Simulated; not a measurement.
System: zincblende GaAs, space group F-43m, 2 atoms in the primitive cell, relaxed with r2SCAN; unstrained, cubic a = 5.666 Å. The cell is strained biaxially in the xy plane; the length along z is relaxed again with r2SCAN. Points keep the names of the unstrained cell; those that the strain makes unlike carry their directions on the cubic axes x, y, z. r2SCAN, built-in PAW set, no spin polarisation, no spin-orbit coupling, 8×8×8 k mesh, 500 eV cutoff.

At 0 % the lowest conduction levels at the points plotted lie 0.96 eV (Γ), 1.35 eV (L), 1.78 eV (X [001]) and 1.78 eV (X [100]/[010]) above the valence top at Γ.

Question: How does each level move from 0 % to +1.91 %?

Answer: Γ falls by 0.31 eV, L falls by 0.21 eV, X [001] falls by 0.24 eV and X [100]/[010] stays within 0.02 eV. Unstrained, the X points are equivalent. At +1.91 % the lowest conduction level is 1.54 eV at X [001] and 1.76 eV at X [100]/[010] above the valence top, a splitting of 0.22 eV, or 117 meV for each 1 % of strain on average. The lowest is the one at Γ, over the whole range, so among these points the gap stays direct.

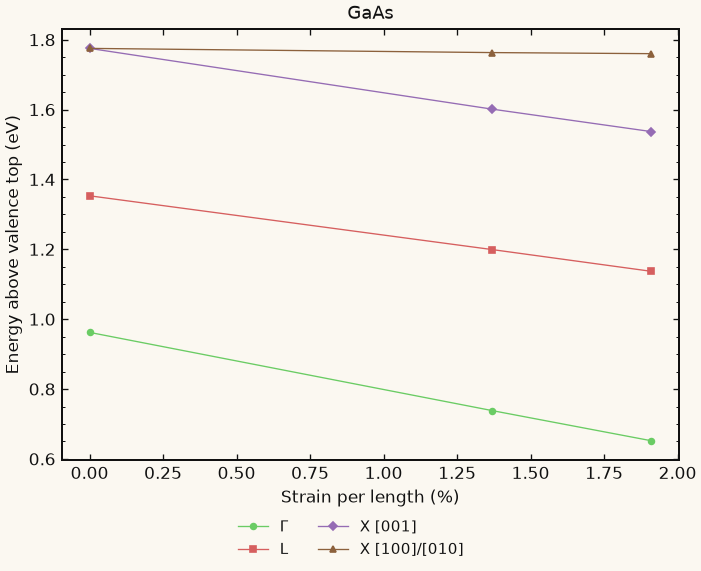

Lowest conduction level at each named k point, counted from the valence-band top at Γ.

```
 strain  Γ (eV)  L (eV)  X [001] (eV)  X [100]/[010] (eV)
    0 %    0.96    1.35          1.78                1.78
+1.37 %    0.74    1.20          1.60                1.76
+1.91 %    0.65    1.14          1.54                1.76
```

The strain splits the threefold valence top at Γ, and levels count from its highest part. Spin-orbit coupling is left out, which matters for As. The PAW data sets were made with another functional. LDA, GGA and most meta-GGA functionals understate gaps.

Time and hardware: 3 timed runs behind this (r2SCAN single point; inputs of 2 atoms) needed 2.1 to 3.5 s of wall time each, on 4 threads of AMD EPYC 7B13 (Zen 3) or Arm Neoverse V1. Launch command: `dft run input.yaml --threads 4 --pin off --max-ram 5529MiB --backend cpu --events-out ev --progress --plain --runs-dir out`. The hosts were shared, so the times are rough. The program was a development build.
